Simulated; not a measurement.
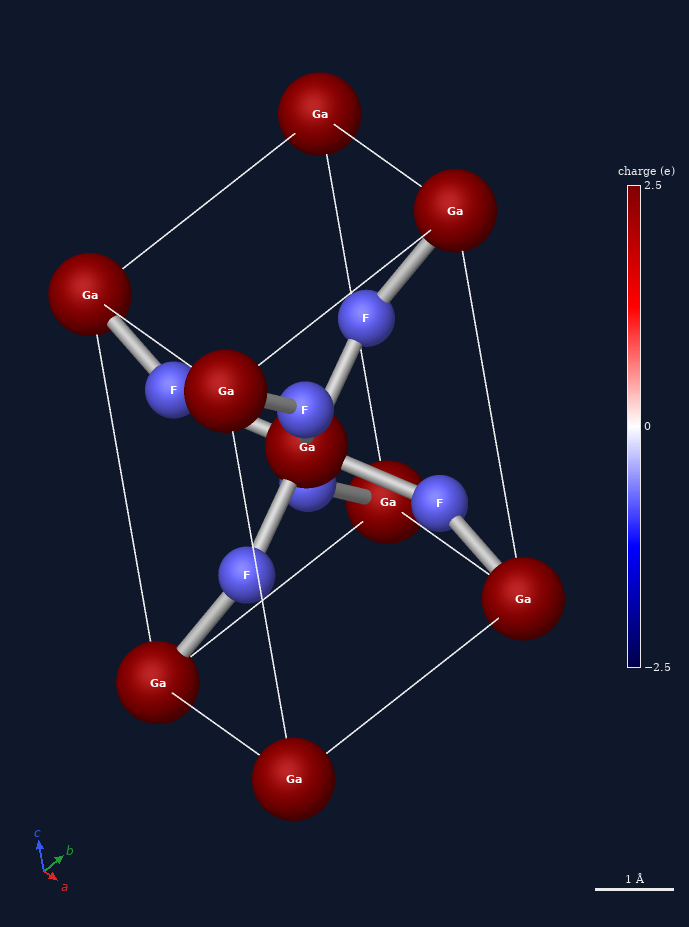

View slightly off an axis, drawn as a ball-and-stick model. The simulation cell is drawn as a box. The atoms of this GaF3 cell are coloured by their Bader charge.

Results below were computed with DFT, PAW plane waves, r2SCAN; the settings were a kinetic-energy cutoff of 500 eV, Brillouin-zone sampling on a 6×6×6 mesh, Methfessel-Paxton smearing of 0.057 eV, no spin polarisation.

### Give the charges by element.

Most positive: Ga; most negative: F. Charges: about Ga +2.3 e; F -0.8 e.

Provenance: a measured structure from the Crystallography Open Database, scaled to 98.8 % of the listed volume; not relaxed. It was the input of a calculation with the program.

Run time: the run behind this (8 atoms in its input) took 57 s of wall time on one thread (processor not recorded). The program was a development build.
